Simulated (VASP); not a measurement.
Run report: SbI3, geometry relaxation (part 3 of 3)

The same run, continued: SbI3 (8 atoms in the cell); Kohn-Sham DFT of a periodic cell, PBEsol, VASP PAW PBE potentials, recommended, no spin polarisation (VASP 6.6.1); cutoff 520 eV, 4×4×4 k-mesh, fermi-dirac of 0.02 eV. The structure derives from an entry of the Crystallography Open Database.

Geometry of the input (Å; fractional positions):
```
3.7648  2.1736  7.0128
-3.7648  2.1736  7.0128
0.0000  -4.3472  7.0128
Sb 0.1670  0.1670  0.1670
Sb 0.8330  0.8330  0.8330
I  0.4170  0.0696  0.7600
I  0.7600  0.4170  0.0696
I  0.0696  0.7600  0.4170
I  0.5830  0.9304  0.2400
I  0.2400  0.5830  0.9304
I  0.9304  0.2400  0.5830
```

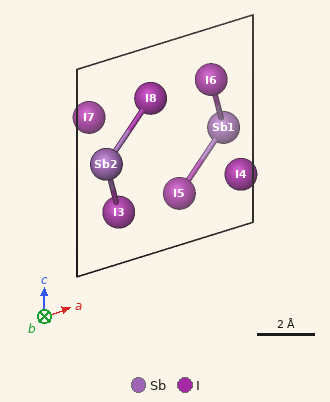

The geometry at step 3 of the log (ball-and-stick view of the reduced cell, along the b axis; atoms are numbered from 1 in the order of the input).

Parts of OUTCAR, continued
```
 -----------------------------------------------------------------------------------
      0.00000      0.00000      3.51519         0.000000     -0.000000     -0.001819
      0.00000      0.00000     17.52323         0.000000      0.000000      0.001819
      1.31725     -2.25790      8.76099         0.006903     -0.006837     -0.004262
      1.29678      2.26972      8.76099         0.002469      0.009397     -0.004262
     -2.61403     -0.01182      8.76099        -0.009372     -0.002560     -0.004262
     -1.31725      2.25790     12.27743        -0.006903      0.006837      0.004262
     -1.29678     -2.26972     12.27743        -0.002469     -0.009397      0.004262
      2.61403      0.01182     12.27743         0.009372      0.002560      0.004262
 -----------------------------------------------------------------------------------
    total drift:                               -0.000000     -0.000000      0.000000

  FREE ENERGIE OF THE ION-ELECTRON SYSTEM (eV)
  ---------------------------------------------------
  free  energy   TOTEN  =       -22.3010897115 eV

  energy  without entropy=      -22.3010897114  energy(sigma->0) =      -22.30108971

--------------------------------------- Ionic step        7  -------------------------------------------

 number of electron      52.0000002 magnetization

 Free energy of the ion-electron system (eV)
  ---------------------------------------------------
  ext. energy  EPLUGINS =         0.00000000
  ---------------------------------------------------
  free energy    TOTEN  =       -22.30124497 eV

  energy without entropy =      -22.30124497  energy(sigma->0) =      -22.30124497

 E-fermi :   2.6339     XC(G=0):  -8.0122     alpha+bet : -8.2566

 val. band max:        2.1978234946   @ k =   0.5000   0.5000   0.5000
 cond. band min:       4.2498592575   @ k =   0.5000   0.5000   0.5000
 fundamental gap:      2.0520357629
 Fermi energy:         2.6339280454

 k-point     1 :       0.0000    0.0000    0.0000
  band No.  band energies     occupation
      1     -10.4979      2.00000
      2      -9.4946      2.00000
      3      -9.3981      2.00000
      4      -9.3981      2.00000
      5      -9.2797      2.00000
      6      -9.2797      2.00000
      7      -6.7687      2.00000
      8      -5.6873      2.00000
      9      -1.5967      2.00000
     10      -1.5304      2.00000
     11      -1.5304      2.00000
     12      -0.8425      2.00000
     13      -0.8425      2.00000
     14      -0.1339      2.00000
     15       0.2258      2.00000
     16       1.0005      2.00000
     17       1.0005      2.00000
     18       1.0302      2.00000
     19       1.0302      2.00000
     20       1.5541      2.00000
     21       1.5541      2.00000
     22       1.5828      2.00000
     23       1.5828      2.00000
     24       1.6189      2.00000
     25       1.6785      2.00000
     26       2.0202      2.00000
     27       4.3474      0.00000
     28       4.5090      0.00000
     29       4.5090      0.00000
     30       5.1848      0.00000
     31       5.1848      0.00000

 k-point     2 :       0.2500    0.0000    0.0000
  band No.  band energies     occupation
      1     -10.3830      2.00000
      2      -9.6000      2.00000
      3      -9.4672      2.00000
      4      -9.4139      2.00000
      5      -9.3025      2.00000
      6      -9.2865      2.00000
      7      -6.5709      2.00000
      8      -5.7538      2.00000
      9      -1.7137      2.00000
     10      -1.4591      2.00000
     11      -1.2785      2.00000
     12      -0.9244      2.00000
     13      -0.5665      2.00000
     14      -0.1832      2.00000
     15       0.4637      2.00000
     16       0.5584      2.00000
     17       0.7863      2.00000
     18       0.9711      2.00000
     19       1.0672      2.00000
     20       1.1306      2.00000
     21       1.3114      2.00000
     22       1.4752      2.00000
     23       1.5908      2.00000
     24       1.7047      2.00000
     25       2.0096      2.00000
     26       2.1274      2.00000
     27       4.4604      0.00000
     28       4.5493      0.00000
     29       4.7192      0.00000
     30       5.0995      0.00000
     31       5.2887      0.00000

 k-point     3 :       0.5000    0.0000    0.0000
  band No.  band energies     occupation
      1     -10.1679      2.00000
      2      -9.8861      2.00000
      3      -9.4521      2.00000
      4      -9.4093      2.00000
      5      -9.3210      2.00000
      6      -9.3146      2.00000
      7      -6.3103      2.00000
      8      -5.8897      2.00000
      9      -1.8065      2.00000
     10      -1.2146      2.00000
     11      -1.0145      2.00000
     12      -0.9396      2.00000
     13      -0.7462      2.00000
     14      -0.0136      2.00000
     15       0.2296      2.00000
     16       0.4555      2.00000
     17       0.7299      2.00000
     18       0.9721      2.00000
     19       1.0658      2.00000
     20       1.2364      2.00000
     21       1.3278      2.00000
     22       1.3494      2.00000
     23       1.4907      2.00000
     24       1.7000      2.00000
     25       1.7675      2.00000
     26       2.0766      2.00000
     27       4.5213      0.00000
     28       4.9221      0.00000
     29       4.9834      0.00000
     30       5.0861      0.00000
     31       5.1840      0.00000

 k-point     4 :       0.2500    0.2500    0.0000
  band No.  band energies     occupation
      1     -10.3663      2.00000
      2      -9.5695      2.00000
      3      -9.4986      2.00000
      4      -9.4478      2.00000
      5      -9.3210      2.00000
      6      -9.2662      2.00000
      7      -6.5649      2.00000
      8      -5.7283      2.00000
      9      -1.5999      2.00000
     10      -1.4984      2.00000
     11      -1.2908      2.00000
     12      -0.8796      2.00000
     13      -0.5603      2.00000
     14      -0.2762      2.00000
     15       0.5141      2.00000
     16       0.5732      2.00000
     17       0.6724      2.00000
     18       0.8949      2.00000
     19       1.0107      2.00000
     20       1.1706      2.00000
     21       1.3724      2.00000
     22       1.4468      2.00000
     23       1.5678      2.00000
     24       1.5865      2.00000
     25       2.0417      2.00000
     26       2.1630      2.00000
     27       4.3915      0.00000
     28       4.6120      0.00000
     29       4.7298      0.00000
     30       5.1590      0.00000
     31       5.3614      0.00000

 k-point     5 :       0.5000    0.2500    0.0000
  band No.  band energies     occupation
      1     -10.1563      2.00000
      2      -9.8381      2.00000
      3      -9.5065      2.00000
      4      -9.4569      2.00000
      5      -9.3566      2.00000
      6      -9.2554      2.00000
      7      -6.2891      2.00000
      8      -5.8783      2.00000
      9      -1.5302      2.00000
     10      -1.3773      2.00000
     11      -1.1974      2.00000
     12      -0.9222      2.00000
     13      -0.4469      2.00000
     14      -0.3610      2.00000
     15       0.2435      2.00000
     16       0.4304      2.00000
     17       0.7901      2.00000
     18       0.9253      2.00000
     19       1.0100      2.00000
     20       1.1640      2.00000
     21       1.2469      2.00000
     22       1.4509      2.00000
     23       1.5941      2.00000
     24       1.6283      2.00000
     25       1.8861      2.00000
     26       2.0631      2.00000
     27       4.4377      0.00000
     28       4.7732      0.00000
     29       4.8477      0.00000
     30       5.0850      0.00000
     31       5.3163      0.00000

 [... the levels of 8 k-points are left out ...]

 k-point    14 :       0.5000    0.5000    0.5000
  band No.  band energies     occupation
      1     -10.3907      2.00000
      2      -9.6755      2.00000
      3      -9.4096      2.00000
      4      -9.4096      2.00000
      5      -9.2701      2.00000
      6      -9.2701      2.00000
      7      -6.7740      2.00000
      8      -5.5063      2.00000
      9      -1.5085      2.00000
     10      -1.3983      2.00000
     11      -1.3983      2.00000
     12      -0.6940      2.00000
     13      -0.6940      2.00000
     14      -0.3670      2.00000
     15       0.5684      2.00000
     16       0.6726      2.00000
     17       0.6726      2.00000
     18       0.7467      2.00000
     19       0.7467      2.00000
     20       0.8545      2.00000
     21       1.5375      2.00000
     22       1.5375      2.00000
     23       1.6036      2.00000
     24       1.6036      2.00000
     25       1.6701      2.00000
     26       2.1978      2.00000
     27       4.2499      0.00000
     28       4.6337      0.00000
     29       4.6337      0.00000
     30       5.6079      0.00000
     31       5.6079      0.00000

------------------------ aborting loop because EDIFF is reached ----------------------------------------

  FORCE on cell =-STRESS in cart. coord.  units (eV):
  Direction    XX          YY          ZZ          XY          YZ          ZX
  --------------------------------------------------------------------------------------
  -------------------------------------------------------------------------------------
  Total       -0.8335802     -0.8335802     -0.4422886     -0.0000000     -0.0000000     -0.0000000
  in kB       -3.8788141     -3.8788141     -2.0580564     -0.0000001     -0.0000000     -0.0000000
  external PRESSURE =      -3.2718948 kB  Pullay stress =       0.0000000 kB

 VOLUME and BASIS-vectors are now :
 -----------------------------------------------------------------------------
  energy-cutoff  :      520.00
  volume of cell :      344.32
      direct lattice vectors                 reciprocal lattice vectors
     3.764768934  2.173590357  7.012804877     0.132810276  0.076678048  0.047532099
    -3.764768934  2.173590357  7.012804877    -0.132810276  0.076678048  0.047532099
     0.000000000 -4.347180715  7.012804877     0.000000000 -0.153356097  0.047532099

 POSITION                                       TOTAL-FORCE (eV/Angst)
 -----------------------------------------------------------------------------------
      0.00000      0.00000      3.51472        -0.000000     -0.000000     -0.001480
      0.00000      0.00000     17.52370        -0.000000      0.000000      0.001480
      1.31887     -2.25946      8.75967         0.005458     -0.005647     -0.002947
      1.29731      2.27191      8.75967         0.002161      0.007550     -0.002947
     -2.61618     -0.01245      8.75967        -0.007619     -0.001904     -0.002947
     -1.31887      2.25946     12.27875        -0.005458      0.005647      0.002947
     -1.29731     -2.27191     12.27875        -0.002161     -0.007550      0.002947
      2.61618      0.01245     12.27875         0.007619      0.001904      0.002947
 -----------------------------------------------------------------------------------
    total drift:                               -0.000000      0.000000      0.000000

  FREE ENERGIE OF THE ION-ELECTRON SYSTEM (eV)
  ---------------------------------------------------
  free  energy   TOTEN  =       -22.3012449662 eV

  energy  without entropy=      -22.3012449661  energy(sigma->0) =      -22.30124497

 Electric field gradients (V/A^2)
---------------------------------------------------------------------
 ion       V_xx      V_yy      V_zz      V_xy      V_xz      V_yz
---------------------------------------------------------------------
   1       1.398     1.398    -2.795     0.000    -0.000    -0.000
   2       1.398     1.398    -2.795     0.000    -0.000    -0.000
   3     118.587  -125.931     7.344   187.989   155.497  -241.938
   4      98.002  -105.346     7.344  -199.874   131.776   255.633
   5    -227.605   220.261     7.344    11.885  -287.272   -13.695
   6     118.587  -125.931     7.344   187.989   155.497  -241.938
   7      98.002  -105.346     7.344  -199.874   131.776   255.633
   8    -227.605   220.261     7.344    11.885  -287.272   -13.695
---------------------------------------------------------------------

 Electric field gradients after diagonalization (V/A^2)
 (convention: |V_zz| > |V_xx| > |V_yy|)
----------------------------------------------------------------------
 ion       V_xx      V_yy      V_zz     asymmetry (V_yy - V_xx)/ V_zz
----------------------------------------------------------------------
   1       1.398     1.398    -2.795       0.000
   2       1.398     1.398    -2.795       0.000
   3     230.847   189.656  -420.502       0.098
   4     230.847   189.656  -420.502       0.098
   5     230.847   189.656  -420.502       0.098
   6     230.847   189.656  -420.502       0.098
   7     230.847   189.656  -420.502       0.098
   8     230.847   189.656  -420.502       0.098
----------------------------------------------------------------------

           NMR quadrupolar parameters

 Cq : quadrupolar parameter    Cq=e*Q*V_zz/h
 eta: asymmetry parameters     (V_yy - V_xx)/ V_zz
 Q  : nuclear electric quadrupole moment in mb (millibarn)
----------------------------------------------------------------------
 ion       Cq(MHz)       eta       Q (mb)
----------------------------------------------------------------------
   1      -0.007       0.000       1.000
   2      -0.007       0.000       1.000
   3      -1.017       0.098       1.000
   4      -1.017       0.098       1.000
   5      -1.017       0.098       1.000
   6      -1.017       0.098       1.000
   7      -1.017       0.098       1.000
   8      -1.017       0.098       1.000
----------------------------------------------------------------------

 reached required accuracy - stopping structural energy minimisation
```

CONTCAR
```
SbI3
   1.00000000000000
     3.7647689338000001    2.1735903574000002    7.0128048765999997
    -3.7647689338000001    2.1735903574000002    7.0128048765999997
     0.0000000000000000   -4.3471807146000003    7.0128048765999997
  Sb              I
     2     6
Direct
     0.1670618787694779    0.1670618787694779    0.1670618787694779
     0.8329381212305219    0.8329381212305219    0.8329381212305219
     0.4182739960845644    0.0679546518957291    0.7628671397704270
     0.7628671397704270    0.4182739960845644    0.0679546518957291
     0.0679546518957291    0.7628671397704270    0.4182739960845644
     0.5817260039154357    0.9320453481042709    0.2371328602295730
     0.2371328602295730    0.5817260039154357    0.9320453481042709
     0.9320453481042709    0.2371328602295730    0.5817260039154357

  0.00000000E+00  0.00000000E+00  0.00000000E+00
  0.00000000E+00  0.00000000E+00  0.00000000E+00
  0.00000000E+00  0.00000000E+00  0.00000000E+00
  0.00000000E+00  0.00000000E+00  0.00000000E+00
  0.00000000E+00  0.00000000E+00  0.00000000E+00
  0.00000000E+00  0.00000000E+00  0.00000000E+00
  0.00000000E+00  0.00000000E+00  0.00000000E+00
  0.00000000E+00  0.00000000E+00  0.00000000E+00
```

Trajectory as extended XYZ (Å, eV, eV/Å), 7 frames, from step=0 to step=6
```
8
Lattice="3.7648 2.1736 7.0128 -3.7648 2.1736 7.0128 0.0000 -4.3472 7.0128" Properties=species:S:1:pos:R:3:forces:R:3 step=0 energy=-22.29192
Sb    0.0000    0.0000    3.5134    0.0000   0.0000   0.0102
Sb    0.0000    0.0000   17.5250    0.0000   0.0000  -0.0102
I     1.3081   -2.2460    8.7423    0.0443  -0.0586   0.0990
I     1.2911    2.2559    8.7423    0.0286   0.0677   0.0990
I    -2.5992   -0.0099    8.7423   -0.0729  -0.0091   0.0990
I    -1.3081    2.2460   12.2962   -0.0443   0.0586  -0.0990
I    -1.2911   -2.2559   12.2962   -0.0286  -0.0677  -0.0990
I     2.5992    0.0099   12.2962    0.0729   0.0091  -0.0990
8
Lattice="3.7648 2.1736 7.0128 -3.7648 2.1736 7.0128 0.0000 -4.3472 7.0128" Properties=species:S:1:pos:R:3:forces:R:3 step=1 energy=-22.29581
Sb    0.0000    0.0000    3.5139    0.0000   0.0000   0.0074
Sb    0.0000    0.0000   17.5246    0.0000   0.0000  -0.0074
I     1.3103   -2.2489    8.7470    0.0353  -0.0460   0.0736
I     1.2924    2.2592    8.7470    0.0222   0.0536   0.0736
I    -2.6027   -0.0103    8.7470   -0.0575  -0.0076   0.0736
I    -1.3103    2.2489   12.2914   -0.0353   0.0460  -0.0736
I    -1.2924   -2.2592   12.2914   -0.0222  -0.0536  -0.0736
I     2.6027    0.0103   12.2914    0.0575   0.0076  -0.0736
8
Lattice="3.7648 2.1736 7.0128 -3.7648 2.1736 7.0128 0.0000 -4.3472 7.0128" Properties=species:S:1:pos:R:3:forces:R:3 step=2 energy=-22.30095
Sb    0.0000    0.0000    3.5152    0.0000   0.0000  -0.0009
Sb    0.0000    0.0000   17.5232    0.0000   0.0000   0.0009
I     1.3161   -2.2565    8.7600    0.0103  -0.0112   0.0033
I     1.2962    2.2680    8.7600    0.0046   0.0146   0.0033
I    -2.6122   -0.0115    8.7600   -0.0149  -0.0033   0.0033
I    -1.3161    2.2565   12.2784   -0.0103   0.0112  -0.0033
I    -1.2962   -2.2680   12.2784   -0.0046  -0.0146  -0.0033
I     2.6122    0.0115   12.2784    0.0149   0.0033  -0.0033
8
Lattice="3.7648 2.1736 7.0128 -3.7648 2.1736 7.0128 0.0000 -4.3472 7.0128" Properties=species:S:1:pos:R:3:forces:R:3 step=3 energy=-22.30104
Sb    0.0000    0.0000    3.5154    0.0000   0.0000  -0.0022
Sb    0.0000    0.0000   17.5230    0.0000   0.0000   0.0022
I     1.3169   -2.2576    8.7618    0.0066  -0.0062  -0.0069
I     1.2967    2.2693    8.7618    0.0020   0.0089  -0.0069
I    -2.6136   -0.0116    8.7618   -0.0087  -0.0027  -0.0069
I    -1.3169    2.2576   12.2766   -0.0066   0.0062   0.0069
I    -1.2967   -2.2693   12.2766   -0.0020  -0.0089   0.0069
I     2.6136    0.0116   12.2766    0.0087   0.0027   0.0069
8
Lattice="3.7648 2.1736 7.0128 -3.7648 2.1736 7.0128 0.0000 -4.3472 7.0128" Properties=species:S:1:pos:R:3:forces:R:3 step=4 energy=-22.30103
Sb    0.0000    0.0000    3.5153    0.0000   0.0000  -0.0019
Sb    0.0000    0.0000   17.5231    0.0000   0.0000   0.0019
I     1.3167   -2.2574    8.7614    0.0074  -0.0073  -0.0047
I     1.2966    2.2690    8.7614    0.0026   0.0101  -0.0047
I    -2.6133   -0.0116    8.7614   -0.0100  -0.0028  -0.0047
I    -1.3167    2.2574   12.2770   -0.0074   0.0073   0.0047
I    -1.2966   -2.2690   12.2770   -0.0026  -0.0101   0.0047
I     2.6133    0.0116   12.2770    0.0100   0.0028   0.0047
8
Lattice="3.7648 2.1736 7.0128 -3.7648 2.1736 7.0128 0.0000 -4.3472 7.0128" Properties=species:S:1:pos:R:3:forces:R:3 step=5 energy=-22.30109
Sb    0.0000    0.0000    3.5152    0.0000   0.0000  -0.0018
Sb    0.0000    0.0000   17.5232    0.0000   0.0000   0.0018
I     1.3172   -2.2579    8.7610    0.0069  -0.0068  -0.0043
I     1.2968    2.2697    8.7610    0.0025   0.0094  -0.0043
I    -2.6140   -0.0118    8.7610   -0.0094  -0.0026  -0.0043
I    -1.3172    2.2579   12.2774   -0.0069   0.0068   0.0043
I    -1.2968   -2.2697   12.2774   -0.0025  -0.0094   0.0043
I     2.6140    0.0118   12.2774    0.0094   0.0026   0.0043
8
Lattice="3.7648 2.1736 7.0128 -3.7648 2.1736 7.0128 0.0000 -4.3472 7.0128" Properties=species:S:1:pos:R:3:forces:R:3 step=6 energy=-22.30124
Sb    0.0000    0.0000    3.5147    0.0000   0.0000  -0.0015
Sb    0.0000    0.0000   17.5237    0.0000   0.0000   0.0015
I     1.3189   -2.2595    8.7597    0.0055  -0.0056  -0.0029
I     1.2973    2.2719    8.7597    0.0022   0.0076  -0.0029
I    -2.6162   -0.0124    8.7597   -0.0076  -0.0019  -0.0029
I    -1.3189    2.2595   12.2788   -0.0055   0.0056   0.0029
I    -1.2973   -2.2719   12.2788   -0.0022  -0.0076   0.0029
I     2.6162    0.0124   12.2788    0.0076   0.0019   0.0029
```

Results in brief

```json
{"quantity": "outcome", "value": "converged"}
{"quantity": "space group (tolerance 0.01 Å)", "value": "R-3 (148)"}
{"quantity": "electrons treated", "value": "52"}
{"quantity": "free energy", "value": "−22.3012 eV"}
{"quantity": "Fermi energy", "value": "2.634 eV"}
{"quantity": "gap on the k-point mesh", "value": "2.05 eV"}
{"quantity": "pressure", "value": "−0.33 GPa"}
{"quantity": "final volume", "value": "344.32 Å³"}
{"quantity": "largest force (length of the vector) at the end", "value": "0.008 eV/Å"}
{"quantity": "final cell", "value": "a = 8.251 Å, b = 8.251 Å, c = 8.251 Å, α = 54.30°, β = 54.30°, γ = 54.30°"}
{"quantity": "wall time", "value": "15 min"}
{"quantity": "peak memory", "value": "0.68 GiB"}
```

Hardware: one MPI rank of Intel Xeon Platinum 8488C (Sapphire Rapids). The host was shared with other jobs.
